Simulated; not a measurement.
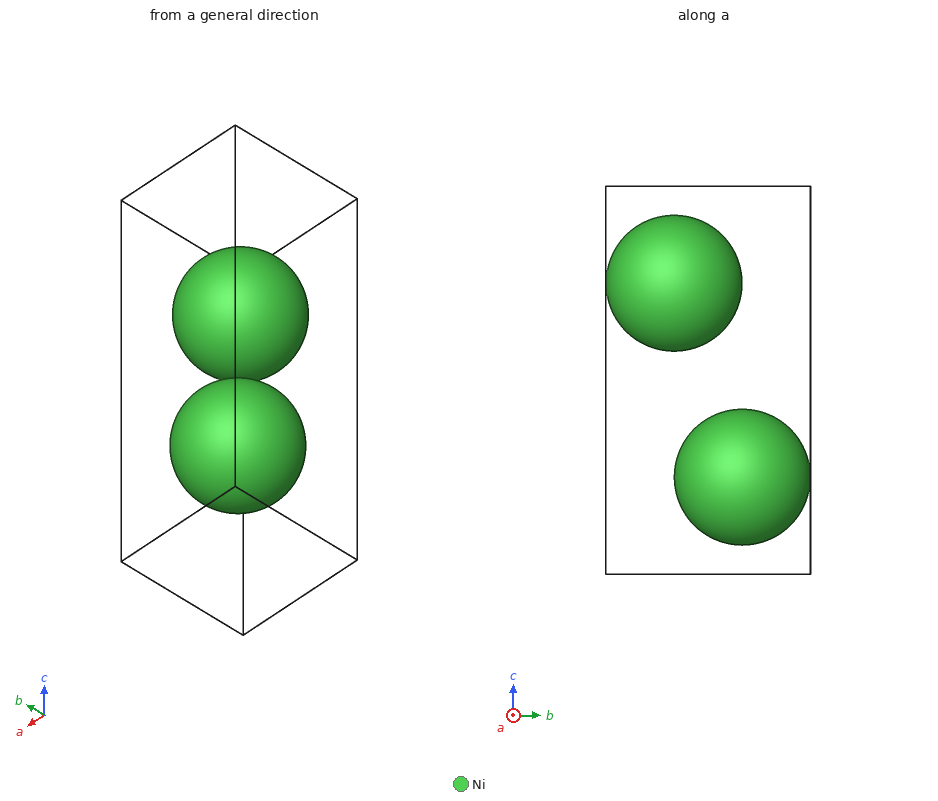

Structure drawing (spheres-only), viewed from a general direction and along the a axis. The conventional unit cell is outlined; an atom on or near a face, edge or corner is repeated at each equivalent position.

Edges and angles: a = 2.49 Å, b = 2.49 Å, c = 4.08 Å, α = 90.00°, β = 90.00°, γ = 120.00°.

Determine the atoms per cell.

2 (nickel), counting shared atoms by their share.

What space-group symmetry does the structure have?

P6_3/mmc (No. 194), with Ni on 2c.

Which prototype does it follow?

Hexagonal close-packed (Mg type).

Origin of the cell: a structure listed in the Materials Project, with elements exchanged, so it need not be a known form of the compound. The structure drawn was relaxed with the program, DFT PBE, scalar-relativistic, plane waves, PAW.

The PBE cell relaxation behind this (2 atoms in its input) took 2.1 min (wall time) on one thread (processor not recorded). The program was a development build.
